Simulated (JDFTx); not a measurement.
Band-structure run, with input and output: TlBiSe$_{2}$

- system: TlBiSe$_{2}$ (R-3m, 4 atoms in the cell)
- method: Kohn-Sham DFT of a periodic cell, LDA, PseudoDojo-SR-LDA-0.4.1-standard, no spin polarisation (JDFTx 1.7.0 (patched build))

The structure derives from a Materials Project entry.

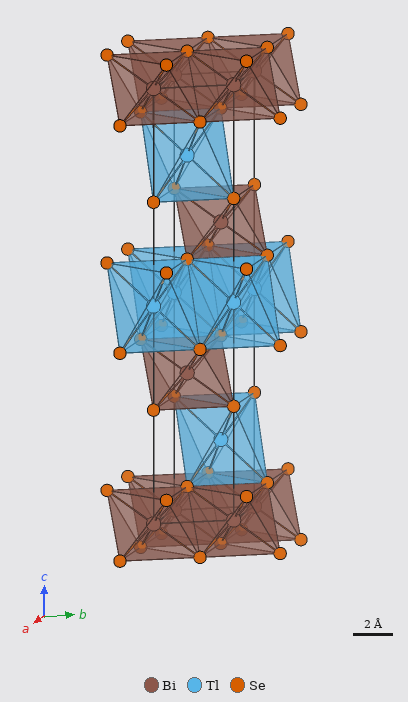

Fig. 1: The structure as given in the input (polyhedral view of the cell 3 times as large as that of the calculation, set on its symmetry axes, seen slightly off an axis; polyhedra are completed across the faces of the cell).

### Input file
```
lattice \
    4.0462139283    -4.0462139283     0.0000000000 \
    2.3360827007     2.3360827007    -4.6721654014 \
   14.3335361647    14.3335361647    14.3335361647
coords-type Lattice
ion Bi     0.0000000000     0.0000000000     0.0000000000 1
ion Tl     0.5000000000     0.5000000000     0.5000000000 1
ion Se     0.2611963700     0.2611963700     0.2611963700 1
ion Se     0.7388036300     0.7388036300     0.7388036300 1

ion-species pseudo/Bi.upf
ion-species pseudo/Tl.upf
ion-species pseudo/Se.upf
elec-cutoff 43 344
elec-ex-corr lda-PW
elec-smearing Fermi 0.0018374661
elec-n-bands 39
electronic-minimize nIterations 30 energyDiffThreshold 1e-06
davidson-band-ratio 1.3
forces-output-coords Cartesian
include path.kpoints
symmetries none
fix-electron-density run.$VAR

dump-name bands.$VAR
dump End Ecomponents EigStats BandEigs Kpoints Forces
```

### File path.kpoints
```
kpoint +0.0000000000 +0.0000000000 +0.0000000000 0.020000000000
kpoint +0.0714285714 +0.0000000000 +0.0000000000 0.020000000000
kpoint +0.1428571429 +0.0000000000 +0.0000000000 0.020000000000
kpoint +0.2142857143 +0.0000000000 +0.0000000000 0.020000000000
kpoint +0.2857142857 +0.0000000000 +0.0000000000 0.020000000000
kpoint +0.3571428571 +0.0000000000 +0.0000000000 0.020000000000
kpoint +0.4285714286 +0.0000000000 +0.0000000000 0.020000000000
kpoint +0.5000000000 +0.0000000000 +0.0000000000 0.020000000000
kpoint +0.5000000000 +0.0460937580 -0.0460937580 0.020000000000
kpoint +0.5000000000 +0.0921875160 -0.0921875160 0.020000000000
kpoint +0.5000000000 +0.1382812740 -0.1382812740 0.020000000000
kpoint +0.5000000000 +0.1843750321 -0.1843750321 0.020000000000
kpoint +0.8156249679 +0.5000000000 +0.1843750321 0.020000000000
kpoint +0.7761718469 +0.5000000000 +0.2238281531 0.020000000000
kpoint +0.7367187260 +0.5000000000 +0.2632812740 0.020000000000
kpoint +0.6972656050 +0.5000000000 +0.3027343950 0.020000000000
kpoint +0.6578124840 +0.5000000000 +0.3421875160 0.020000000000
kpoint +0.6183593630 +0.5000000000 +0.3816406370 0.020000000000
kpoint +0.5789062420 +0.5000000000 +0.4210937580 0.020000000000
kpoint +0.5394531210 +0.5000000000 +0.4605468790 0.020000000000
kpoint +0.5000000000 +0.5000000000 +0.5000000000 0.020000000000
kpoint +0.3333333333 +0.3333333333 +0.3333333333 0.020000000000
kpoint +0.1666666667 +0.1666666667 +0.1666666667 0.020000000000
kpoint +0.0000000000 +0.0000000000 +0.0000000000 0.020000000000
kpoint +0.0380208351 +0.0000000000 -0.0380208351 0.020000000000
kpoint +0.0760416702 +0.0000000000 -0.0760416702 0.020000000000
kpoint +0.1140625053 +0.0000000000 -0.1140625053 0.020000000000
kpoint +0.1520833405 +0.0000000000 -0.1520833405 0.020000000000
kpoint +0.1901041756 +0.0000000000 -0.1901041756 0.020000000000
kpoint +0.2281250107 +0.0000000000 -0.2281250107 0.020000000000
kpoint +0.2661458458 +0.0000000000 -0.2661458458 0.020000000000
kpoint +0.3041666809 +0.0000000000 -0.3041666809 0.020000000000
kpoint +0.3421875160 +0.0000000000 -0.3421875160 0.020000000000
kpoint +0.6578124840 +0.3421875160 +0.0000000000 0.020000000000
kpoint +0.6183593630 +0.3816406370 +0.0000000000 0.020000000000
kpoint +0.5789062420 +0.4210937580 +0.0000000000 0.020000000000
kpoint +0.5394531210 +0.4605468790 +0.0000000000 0.020000000000
kpoint +0.5000000000 +0.5000000000 +0.0000000000 0.020000000000
kpoint +0.6578124840 +0.6578124840 +0.1843750321 0.020000000000
kpoint +0.6380859235 +0.6380859235 +0.2238281531 0.020000000000
kpoint +0.6183593630 +0.6183593630 +0.2632812740 0.020000000000
kpoint +0.5986328025 +0.5986328025 +0.3027343950 0.020000000000
kpoint +0.5789062420 +0.5789062420 +0.3421875160 0.020000000000
kpoint +0.5591796815 +0.5591796815 +0.3816406370 0.020000000000
kpoint +0.5394531210 +0.5394531210 +0.4210937580 0.020000000000
kpoint +0.5197265605 +0.5197265605 +0.4605468790 0.020000000000
kpoint +0.5000000000 +0.5000000000 +0.5000000000 0.020000000000
kpoint +0.5000000000 +0.0000000000 +0.0000000000 0.020000000000
kpoint +0.6578124840 +0.1710937580 +0.1710937580 0.020000000000
kpoint +0.8156249679 +0.3421875160 +0.3421875160 0.020000000000
```

Machine: 2 threads of Arm Neoverse V2, 24 GiB of memory available, shared host.

Command:
```bash
jdftx -c 2 -i bands.in -o bands.out
```

### Output
```
*************** JDFTx 1.7.0 (patched build) ***************

Input parsed successfully to the following command list (including defaults):
[... the input with its defaults ...]

---------- Initializing the Grid ----------
R =
[      4.04621     -4.04621            0  ]
[      2.33608      2.33608     -4.67217  ]
[      14.3335      14.3335      14.3335  ]
unit cell volume = 812.908
G =
[   0.776428   0.448271   0.146119  ]
[  -0.776428   0.448271   0.146119  ]
[ -2.80753e-18  -0.896542   0.146119  ]
Minimum fftbox size, Smin = [  128  128  128  ]
Chosen fftbox size, S = [  128  128  128  ]

---------- Initializing tighter grid for wavefunction operations ----------
R =
[      4.04621     -4.04621            0  ]
[      2.33608      2.33608     -4.67217  ]
[      14.3335      14.3335      14.3335  ]
unit cell volume = 812.908
G =
[   0.776428   0.448271   0.146119  ]
[  -0.776428   0.448271   0.146119  ]
[ -2.80753e-18  -0.896542   0.146119  ]
Minimum fftbox size, Smin = [  92  92  92  ]
Chosen fftbox size, S = [  96  96  96  ]

---------- Exchange Correlation functional ----------
Initalized Slater LDA exchange.
Initalized Perdew-Wang LDA correlation.

---------- Setting up pseudopotentials ----------
Width of ionic core gaussian charges (only for fluid interactions / plotting) set to 0

Reading pseudopotential file 'pseudo/Bi.upf':
  'Bi' pseudopotential, 'SLA  PW   NOGX NOGC' functional
  Generated using ONCVPSP code by D. R. Hamann
  15 valence electrons, 3 orbitals, 6 projectors, 1001 radial grid points, with lMax = 2
    5D    l: 2   occupation: 10.0   eigenvalue: -0.999159
    6S    l: 0   occupation:  2.0   eigenvalue: -0.542357
    6P    l: 1   occupation:  3.0   eigenvalue: -0.175243
  Core radius for overlap checks: 2.36 bohrs.

Reading pseudopotential file 'pseudo/Tl.upf':
  'Tl' pseudopotential, 'SLA  PW   NOGX NOGC' functional
  Generated using ONCVPSP code by D. R. Hamann
  13 valence electrons, 3 orbitals, 6 projectors, 1001 radial grid points, with lMax = 2
    5D    l: 2   occupation: 10.0   eigenvalue: -0.574157
    6S    l: 0   occupation:  2.0   eigenvalue: -0.361232
    6P    l: 1   occupation:  1.0   eigenvalue: -0.094660
  Core radius for overlap checks: 2.47 bohrs.

Reading pseudopotential file 'pseudo/Se.upf':
  'Se' pseudopotential, 'SLA  PW   NOGX NOGC' functional
  Generated using ONCVPSP code by D. R. Hamann
  16 valence electrons, 3 orbitals, 6 projectors, 1001 radial grid points, with lMax = 2
    3D    l: 2   occupation: 10.0   eigenvalue: -1.961952
    4S    l: 0   occupation:  2.0   eigenvalue: -0.642496
    4P    l: 1   occupation:  4.0   eigenvalue: -0.244581
  Core radius for overlap checks: 1.82 bohrs.

Initialized 3 species with 4 total atoms.

Folded 50 k-points by 1x1x1 to 50 k-points.

---------- Setting up k-points, bands, fillings ----------
No reducable k-points.
Computing the number of bands and number of electrons
Calculating initial fillings.
nElectrons:  60.000000   nBands: 39   nStates: 50

----- Setting up reduced wavefunction bases (one per k-point) -----
average nbasis = 10944.020 , ideal nbasis = 10948.089

---------- Setting up ewald sum ----------
Optimum gaussian width for ewald sums = 3.233442 bohr.
Real space sum over 2197 unit cells with max indices [  6  6  6  ]
Reciprocal space sum over 6859 terms with max indices [  9  9  9  ]

---------- Allocating electronic variables ----------
Reading n from file 'run.n' ... done
Initializing wave functions:  linear combination of atomic orbitals
Note: number of bands (39) exceeds available atomic orbitals (36)

----------- Band structure minimization -------------
Minimization will be done independently for each quantum number.

---- Minimization of quantum number:     0  [ +0.0000000 +0.0000000 +0.0000000 ]  0.040000000 ----
BandDavidson: Iter:   0  Eband: -0.446710618342519
BandDavidson: Iter:   1  Eband: -0.476542242465278  dEband: -2.983162e-02
BandDavidson: Iter:   2  Eband: -0.484403817398724  dEband: -7.861575e-03
BandDavidson: Iter:   3  Eband: -0.485988090213299  dEband: -1.584273e-03
[... 787 lines of inner loops ...]
BandDavidson: Iter:  12  Eband: -0.490919552283401  dEband: -1.058964e-06
BandDavidson: Iter:  13  Eband: -0.490920105908653  dEband: -5.536253e-07
BandDavidson: Converged (dEband<1.000000e-06)
	FillingsUpdate:  mu: +0.304095721  nElectrons: 60.000000
WARNING: these k-points are no uniform mesh, so that mu and the fillings of partly filled bands are only those of these points: take mu from the calculation that made the density or potential.

Dumping 'bands.eigStats' ...
	eMin: -1.437497 at state 23 ( [ +0.000000 +0.000000 +0.000000 ] spin 0 )
	HOMO: +0.301625 at state 23 ( [ +0.000000 +0.000000 +0.000000 ] spin 0 )
	mu  : +0.304096
	LUMO: +0.306554 at state 23 ( [ +0.000000 +0.000000 +0.000000 ] spin 0 )
	eMax: +0.661945 at state 47 ( [ +0.500000 +0.000000 +0.000000 ] spin 0 )
	HOMO-LUMO gap: +0.004930
	Optical gap  : +0.004930 at state 23 ( [ +0.000000 +0.000000 +0.000000 ] spin 0 )
Done!
```

### Summary

```json
{"quantity": "outcome", "value": "converged"}
{"quantity": "space group (tolerance 0.01 Å)", "value": "R-3m (166)"}
{"quantity": "electrons treated", "value": "60"}
{"quantity": "Fermi energy of the self-consistent step", "value": "8.275 eV"}
{"quantity": "gap on the band path", "value": "0.13 eV"}
{"quantity": "wall time", "value": "6.9 min (CPU time 13 min)"}
{"quantity": "peak memory", "value": "0.62 GiB"}
```

### Remarks

Points of doubt noted for this run: coarse mesh. Spin–orbit coupling is left out, which matters for Bi and Tl. The k-point mesh is coarse for a cell of this size, so the results may not be converged.
